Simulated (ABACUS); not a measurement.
# Run report: Fe, band-structure run (part 2 of 2)

The same run, continued: Fe (2 atoms in the cell); Kohn-Sham DFT of a periodic cell, PBE, PseudoDojo NC SR 0.4.1 PBE standard, spin-polarised (ABACUS 3.10.1); cutoff 1224.51 eV, 10×10×6 k-mesh, fermi-dirac of 0.05 eV, collinear spins. The structure derives from a Materials Project entry.

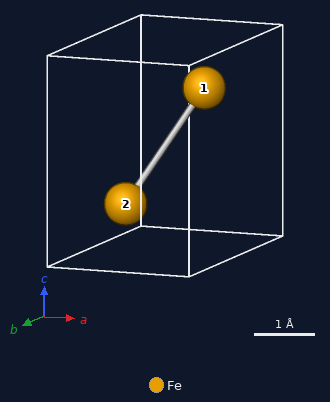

**Figure 1.** The structure (ball-and-stick view of the cell of the calculation, seen at an oblique angle; atoms are numbered from 1 in the order of the input).

What the program printed, continued:
```
 PW ALGORITHM --------------- ION=   1  ELEC=   8--------------------------------
          total magnetism (Bohr mag/cell) = 0.035412999951
       absolute magnetism (Bohr mag/cell) = 0.0382381032494
                        nelec for spin up = 16.0177065
                      nelec for spin down = 15.9822935

 Density error is 1.07887084369e-05
                          Error Threshold = 6.39392398019e-08
----------------------------------------------------------
     Energy           Rydberg                 eV
----------------------------------------------------------
 E_KohnSham     -501.3283972742      -6820.9227721369
 E_Harris       -501.3813499772      -6821.6432306226
 E_Fermi        1.6182039691         22.0167945054
----------------------------------------------------------

 PW ALGORITHM --------------- ION=   1  ELEC=   9--------------------------------
          total magnetism (Bohr mag/cell) = 0.00670797529987
       absolute magnetism (Bohr mag/cell) = 0.00739040898865
                        nelec for spin up = 16.0033539876
                      nelec for spin down = 15.9966460124

 Density error is 2.99789136723e-07
                          Error Threshold = 3.37147138653e-08
----------------------------------------------------------
     Energy           Rydberg                 eV
----------------------------------------------------------
 E_KohnSham     -501.3284111444      -6820.9229608502
 E_Harris       -501.3367954332      -6821.0370349518
 E_Fermi        1.6177623445         22.0107858949
----------------------------------------------------------

 PW ALGORITHM --------------- ION=   1  ELEC=  10--------------------------------
          total magnetism (Bohr mag/cell) = 0.00238192698795
       absolute magnetism (Bohr mag/cell) = 0.0025518946459
                        nelec for spin up = 16.0011909635
                      nelec for spin down = 15.9988090365

 Density error is 1.96005792125e-08
                          Error Threshold = 9.36841052259e-10
----------------------------------------------------------
     Energy           Rydberg                 eV
----------------------------------------------------------
 E_KohnSham     -501.3284114541      -6820.9229650636
 E_Harris       -501.3302203692      -6820.9475766167
 E_Fermi        1.6176998523         22.0099356450
----------------------------------------------------------

 PW ALGORITHM --------------- ION=   1  ELEC=  11--------------------------------
          total magnetism (Bohr mag/cell) = 0.000462621579642
       absolute magnetism (Bohr mag/cell) = 0.000514158525975
                        nelec for spin up = 16.0002313108
                      nelec for spin down = 15.9997686892

 Density error is 9.13851612675e-10
                          Error Threshold = 6.1251810039e-11
----------------------------------------------------------
     Energy           Rydberg                 eV
----------------------------------------------------------
 E_KohnSham     -501.3284115155      -6820.9229658991
 E_KS(sigma->0) -501.3275406714      -6820.9111174584
 E_Harris       -501.3283489001      -6820.9221139729
 E_band         -24.0396343650       -327.0760052010
 E_one_elec     -178.0338616115      -2422.2749548594
 E_Hartree      112.6376344243       1532.5136374117
 E_xc           -71.0339553272       -966.4665439276
 E_Ewald        -364.8964873131      -4964.6714076424
 E_entropy(-TS) -0.0017416880        -0.0236968814
 E_descf        0.0000000000         0.0000000000
 E_exx          0.0000000000         0.0000000000
 E_Fermi        1.6176818010         22.0096900451
----------------------------------------------------------

 charge density convergence is achieved
 final etot is -6820.9229659 eV
 EFERMI = 22.009690045 eV

 STATE ENERGY(eV) AND OCCUPATIONS    NSPIN == 2
SPIN UP :
 1/14 kpoint (Cartesian) = 0.0000 0.0000 0.0000 (1899 pws)
       1       -65.3432     0.00166667
       2       -65.1874     0.00166667
       3       -31.7291     0.00166667
       4       -31.1101     0.00166667
       5       -31.1101     0.00166667
       6       -31.0010     0.00166667
       7       -31.0010     0.00166667
       8       -30.9934     0.00166667
       9        12.7657     0.00166667
      10        16.7887     0.00166667
      11        20.2493     0.00166667
      12        20.2493     0.00166667
      13        20.3927     0.00166667
      14        20.7490     0.00166667
      15        20.7490     0.00166667
      16        21.1018     0.00166667
      17        21.1018     0.00166667
      18        22.4556    2.22984e-07
      19        22.7624    4.83173e-10
      20        22.7624    4.83173e-10
      21        31.0958    1.99932e-82
      22        43.5469        0.00000
      23        47.2293        0.00000
      24        48.0317        0.00000
      25        48.4178        0.00000
      26        48.4178        0.00000
      27        49.4116        0.00000
      28        49.4116        0.00000
      29        52.8898        0.00000

 2/14 kpoint (Cartesian) = -0.041082 0.023719 0.0000 (1878 pws)
       1       -65.3323      0.0100000
       2       -65.1833      0.0100000
       3       -31.7068      0.0100000
       4       -31.1543      0.0100000
       5       -31.1251      0.0100000
       6       -31.0470      0.0100000
       7       -31.0071      0.0100000
       8       -31.0035      0.0100000
       9        13.1451      0.0100000
      10        17.0325      0.0100000
      11        19.8513      0.0100000
      12        20.4672      0.0100000
      13        20.6119      0.0100000
      14        20.6736      0.0100000
      15        20.7400      0.0100000
      16        20.9394      0.0100000
      17        20.9544      0.0100000
      18        21.2566      0.0100000
      19        22.8331    7.04126e-10
      20        24.6030    2.98202e-25
      21        31.1092    9.18266e-82
      22        42.2074        0.00000
      23        45.0257        0.00000
      24        45.5911        0.00000
      25        47.9635        0.00000
      26        48.7054        0.00000
      27        49.2282        0.00000
      28        52.3178        0.00000
      29        52.5864        0.00000

 3/14 kpoint (Cartesian) = -0.082164 0.047437 0.0000 (1896 pws)
       1       -65.3029      0.0100000
       2       -65.1734      0.0100000
       3       -31.6445      0.0100000
       4       -31.2712      0.0100000
       5       -31.1650      0.0100000
       6       -31.1629      0.0100000
       7       -31.0337      0.0100000
       8       -31.0245      0.0100000
       9        14.2089      0.0100000
      10        17.5661      0.0100000
      11        19.3383      0.0100000
      12        19.4130      0.0100000
      13        20.3858      0.0100000
      14        20.6204      0.0100000
      15        20.9328      0.0100000
      16        21.0700      0.0100000
      17        21.2436      0.0100000
      18        21.4598     0.00999983
      19        22.9687    4.68186e-11
      20        26.8565    7.95745e-45
      21        31.1748    2.47156e-82
      22        38.2857        0.00000
      23        42.6403        0.00000
      24        44.0323        0.00000
      25        45.0318        0.00000
      26        47.6515        0.00000
      27        49.6724        0.00000
      28        52.1026        0.00000
      29        52.7443        0.00000

 4/14 kpoint (Cartesian) = -0.12325 0.071156 0.0000 (1912 pws)
       1       -65.2640      0.0100000
       2       -65.1636      0.0100000
       3       -31.5554      0.0100000
       4       -31.4175      0.0100000
       5       -31.3060      0.0100000
       6       -31.2077      0.0100000
       7       -31.0830      0.0100000
       8       -31.0477      0.0100000
       9        15.6701      0.0100000
      10        17.7382      0.0100000
      11        18.4186      0.0100000
      12        19.1617      0.0100000
      13        20.2687      0.0100000
      14        20.3997      0.0100000
      15        20.6655      0.0100000
      16        21.8884     0.00918802
      17        22.0546     0.00289436
      18        22.1614    0.000459173
      19        23.0791    5.14238e-12
      20        29.3021    4.55789e-66
      21        31.1296    6.09919e-82
      22        34.4985        0.00000
      23        40.1572        0.00000
      24        41.5222        0.00000
      25        42.6083        0.00000
      26        46.3458        0.00000
      27        47.9204        0.00000
      28        51.4165        0.00000
      29        51.7602        0.00000

 5/14 kpoint (Cartesian) = -0.16433 0.094875 0.0000 (1928 pws)
       1       -65.2281      0.0100000
       2       -65.1599      0.0100000
       3       -31.5371      0.0100000
       4       -31.4632      0.0100000
       5       -31.4166      0.0100000
       6       -31.2428      0.0100000
       7       -31.1430      0.0100000
       8       -31.0673      0.0100000
       9        16.8431      0.0100000
      10        17.4730      0.0100000
      11        17.8067      0.0100000
      12        19.4672      0.0100000
      13        20.0147      0.0100000
      14        20.4638      0.0100000
      15        20.7171      0.0100000
      16        22.6001    7.44488e-08
      17        22.8199    9.17649e-10
      18        23.1411    1.48897e-12
      19        23.3690    1.55873e-14
      20        29.1482    9.90522e-65
      21        31.8107    7.40582e-88
      22        33.5597        0.00000
      23        38.4134        0.00000
      24        38.4563        0.00000
      25        40.0395        0.00000
      26        45.2051        0.00000
      27        46.8439        0.00000
      28        49.6313        0.00000
      29        51.5785        0.00000

 6/14 kpoint (Cartesian) = 0.20541 0.35578 0.0000 (1922 pws)
       1       -65.2119     0.00500000
       2       -65.1611     0.00500000
       3       -31.5829     0.00500000
       4       -31.4582     0.00500000
       5       -31.4157     0.00500000
       6       -31.2560     0.00500000
       7       -31.1781     0.00500000
       8       -31.0750     0.00500000
       9        17.1977     0.00500000
      10        17.3165     0.00500000
      11        17.6004     0.00500000
      12        19.7936     0.00500000
      13        19.9230     0.00500000
      14        20.3890     0.00500000
      15        20.8735     0.00500000
      16        22.8715    1.63324e-10
      17        23.1149    1.25553e-12
      18        23.1601    5.08638e-13
      19        24.7749    4.79220e-27
      20        26.9746    3.75522e-46
      21        33.4934        0.00000
      22        34.1866        0.00000
      23        36.6045        0.00000
      24        37.7670        0.00000
      25        38.4245        0.00000
      26        44.7791        0.00000
      27        46.6206        0.00000
      28        48.9752        0.00000
      29        51.5232        0.00000

[... levels at 22 further k points ...]

------------------------------------------------------------------------------------------
 TOTAL-FORCE (eV/Angstrom)
------------------------------------------------------------------------------------------
                       Fe1         0.0000000000         0.0000000000         0.0000000000
                       Fe2         0.0000000000         0.0000000000         0.0000000000
------------------------------------------------------------------------------------------

----------------------------------------------------------------
 TOTAL-STRESS (KBAR)
----------------------------------------------------------------
       106.7080690256        -0.0000000000        -0.0000000000
         0.0000000000       106.7080690210         0.0000000000
        -0.0000000000         0.0000000000        96.5192435006
----------------------------------------------------------------
 TOTAL-PRESSURE: 103.311794 KBAR

 --------------------------------------------
 !FINAL_ETOT_IS -6820.9229658990825556 eV
 --------------------------------------------
```

Standard output:
```
ABACUS v3.10.1

               Atomic-orbital Based Ab-initio Computation at UStc

%%%%%%%%%%%%%%%%%%%%%%%%%%%%%%%%%%%%%%%%%%%%%%%%%%%%%%%%%%%%%%%%%%%%%%%%%%%%%%%%%%%%%%%%%%%%%%%%%%%%%%%%%
 Warning: the number of valence electrons in pseudopotential > 8 for Fe: [Ar] 3d6 4s2
 Pseudopotentials with additional electrons can yield (more) accurate outcomes, but may be less efficient.
 If you're confident that your chosen pseudopotential is appropriate, you can safely ignore this warning.
%%%%%%%%%%%%%%%%%%%%%%%%%%%%%%%%%%%%%%%%%%%%%%%%%%%%%%%%%%%%%%%%%%%%%%%%%%%%%%%%%%%%%%%%%%%%%%%%%%%%%%%%%

 UNIFORM GRID DIM        : 27 * 27 * 45
 UNIFORM GRID DIM(BIG)   : 27 * 27 * 45
 ---------------------------------------------------------
 Self-consistent calculations for electrons
 ---------------------------------------------------------
 SPIN    KPOINTS         PROCESSORS  THREADS
 2       112             4           4
 ---------------------------------------------------------
 Use plane wave basis
 ---------------------------------------------------------
 ELEMENT NATOM       XC
 Fe      2
 ---------------------------------------------------------
 Initial plane wave basis and FFT box
 ---------------------------------------------------------
 -------------------------------------------
 SELF-CONSISTENT :
 -------------------------------------------
 START CHARGE      : atomic
 ITER      TMAG       AMAG        ETOT/eV          EDIFF/eV         DRHO
 DA1      4.39e+00   4.41e+00  -6.82000143e+03   0.00000000e+00   9.0981e-02
 DA2      2.97e+00   3.21e+00  -6.82045676e+03  -4.55326428e-01   1.5472e-02
 DA3      2.10e+00   2.29e+00  -6.82054955e+03  -9.27892247e-02   1.0697e-02
 DA4      9.34e-01   1.06e+00  -6.82073224e+03  -1.82694643e-01   3.2537e-03
 DA5      5.61e-02   6.96e-02  -6.82092138e+03  -1.89140298e-01   1.7603e-04
 DA6      1.08e-01   1.18e-01  -6.82091952e+03   1.86357447e-03   6.7998e-05
 DA7     -1.64e-02   1.78e-02  -6.82092222e+03  -2.70617536e-03   2.0461e-05
 DA8      3.54e-02   3.82e-02  -6.82092277e+03  -5.49247970e-04   1.0789e-05
 DA9      6.71e-03   7.39e-03  -6.82092296e+03  -1.88713211e-04   2.9979e-07
 DA10     2.38e-03   2.55e-03  -6.82092297e+03  -4.21342634e-06   1.9601e-08
 DA11     4.63e-04   5.14e-04  -6.82092297e+03  -8.35505694e-07   9.1385e-10
----------------------------------------------------------------
 TOTAL-STRESS (KBAR)
----------------------------------------------------------------
       106.7080690256        -0.0000000000        -0.0000000000
         0.0000000000       106.7080690210         0.0000000000
        -0.0000000000         0.0000000000        96.5192435006
----------------------------------------------------------------
 TOTAL-PRESSURE: 103.311794 KBAR
```

This output came from the following input.

Input file:
```python
"""ABACUS run from a structure file: ASE reads it, the script writes STRU, KPT and INPUT."""
import re
import subprocess
from ase.io import read
from ase.units import Bohr

atoms = read("Fe.cif")
atoms = atoms[(-atoms.numbers).argsort(kind="stable")]  # ABACUS lists atoms element by element
pseudo = {'Fe': 'Fe.upf'}
orbital = {}
magmoms = [3.0, 3.0]
kmesh = [10, 10, 6]
params = {
    'suffix': 'Fe',
    'calculation': 'scf',
    'basis_type': 'pw',
    'pseudo_dir': './',
    'symmetry': 1,
    'dft_functional': 'pbe',
    'ecutwfc': 90,
    'pseudo_rcut': 10,
    'nspin': 2,
    'nbands': 29,
    'ks_solver': 'dav',
    'smearing_method': 'fd',
    'smearing_sigma': 0.00367493,
    'scf_thr': 1e-08,
    'scf_nmax': 100,
    'mixing_type': 'broyden',
    'mixing_beta': 0.4,
    'cal_force': 1,
    'cal_stress': 1,
    'out_chg': 1,
    'kpar': 4,
}

symbols = atoms.get_chemical_symbols()
elements = list(dict.fromkeys(symbols))
lines = ["ATOMIC_SPECIES"] + [f"{e} {atoms.get_masses()[symbols.index(e)]:.4f} {pseudo[e]}" for e in elements]
if orbital:
    lines += ["", "NUMERICAL_ORBITAL"] + [orbital[e] for e in elements]
lines += ["", "LATTICE_CONSTANT", f"{1 / Bohr:.10f}", "", "LATTICE_VECTORS"]
lines += [" ".join(f"{x:.10f}" for x in v) for v in atoms.cell]
lines += ["", "ATOMIC_POSITIONS", "Direct"]
for e in elements:
    lines += ["", e, "0.0", str(symbols.count(e))]
    for i, p in enumerate(atoms.get_scaled_positions(wrap=False)):
        if symbols[i] == e:
            mag = "" if magmoms is None else " mag " + " ".join(str(x) for x in (magmoms[i] if isinstance(magmoms[i], list) else [magmoms[i]]))
            lines.append(" ".join(f"{x:.10f}" for x in p) + " 1 1 1" + mag)
open("STRU", "w").write("\n".join(lines) + "\n")
open("KPT", "w").write("K_POINTS\n0\nGamma\n%d %d %d 0 0 0\n" % tuple(kmesh))
open("INPUT", "w").write("INPUT_PARAMETERS\n" + "".join(f"{k:<20s}{v}\n" for k, v in params.items()))

done = subprocess.run(['mpirun', '-np', '4', 'abacus'])
if done.returncode:
    raise SystemExit(done.returncode)
log = open("OUT.Fe/running_scf.log").read()
print("final energy (eV):", re.findall(r"FINAL_ETOT_IS (\S+)", log))
```

File Fe.cif:
```
data_Fe
_cell_length_a 2.43415759
_cell_length_b 2.43415759
_cell_length_c 3.84193447
_cell_angle_alpha 90.00000000
_cell_angle_beta 90.00000000
_cell_angle_gamma 120.00000000
_space_group_name_H-M_alt 'P1'
_space_group_name_Hall 'P 1'
_space_group_IT_number 1
loop_
_space_group_symop_operation_xyz
'x,y,z'
loop_
_atom_site_label
_atom_site_type_symbol
_atom_site_symmetry_multiplicity
_atom_site_Wyckoff_symbol
_atom_site_fract_x
_atom_site_fract_y
_atom_site_fract_z
_atom_site_occupancy
Fe1 Fe 1 a 0.6666666667 0.3333333333 0.7500000000 1
Fe2 Fe 1 a 0.3333333333 0.6666666667 0.2500000000 1
```

File INPUT:
```
INPUT_PARAMETERS
suffix              Fe
calculation         scf
basis_type          pw
pseudo_dir          ./
symmetry            1
dft_functional      pbe
ecutwfc             90
pseudo_rcut         10
nspin               2
nbands              29
ks_solver           dav
smearing_method     fd
smearing_sigma      0.00367493
scf_thr             1e-08
scf_nmax            100
mixing_type         broyden
mixing_beta         0.4
cal_force           1
cal_stress          1
out_chg             1
kpar                4
```

File STRU:
```
ATOMIC_SPECIES
Fe 55.8450 Fe.upf

LATTICE_CONSTANT
1.8897261258

LATTICE_VECTORS
2.4341575900 0.0000000000 0.0000000000
-1.2170787950 2.1080423098 0.0000000000
0.0000000000 0.0000000000 3.8419344700

ATOMIC_POSITIONS
Direct

Fe
0.0
2
0.6666666667 0.3333333333 0.7500000000 1 1 1 mag 3.0
0.3333333333 0.6666666667 0.2500000000 1 1 1 mag 3.0
```

File KPT:
```
K_POINTS
0
Gamma
10 10 6 0 0 0
```

Run as:
```bash
OMP_NUM_THREADS=1 python run_abacus.py > log
```

Key numbers:

```json
{"quantity": "outcome", "value": "converged"}
{"quantity": "space group (tolerance 0.01 Å)", "value": "P6₃/mmc (194)"}
{"quantity": "electrons treated", "value": "32"}
{"quantity": "free energy", "value": "−6820.9230 eV"}
{"quantity": "Fermi energy of the self-consistent step", "value": "22.010 eV"}
{"quantity": "gap on the k-point mesh", "value": "none (metallic)"}
{"quantity": "net moment of the cell", "value": "0.00 μB"}
{"quantity": "integrated absolute moment", "value": "0.00 μB"}
{"quantity": "pressure", "value": "10.33 GPa"}
{"quantity": "largest force (length of the vector)", "value": "under 0.001 eV/Å"}
{"quantity": "hardware", "value": "4 threads of Intel Xeon @ 2.50GHz (Skylake/Cascade Lake), 16 GiB of memory available, shared host"}
```

Remarks:

The cell is under a pressure of 10.3 GPa at this level, so it is not at its volume of zero pressure.
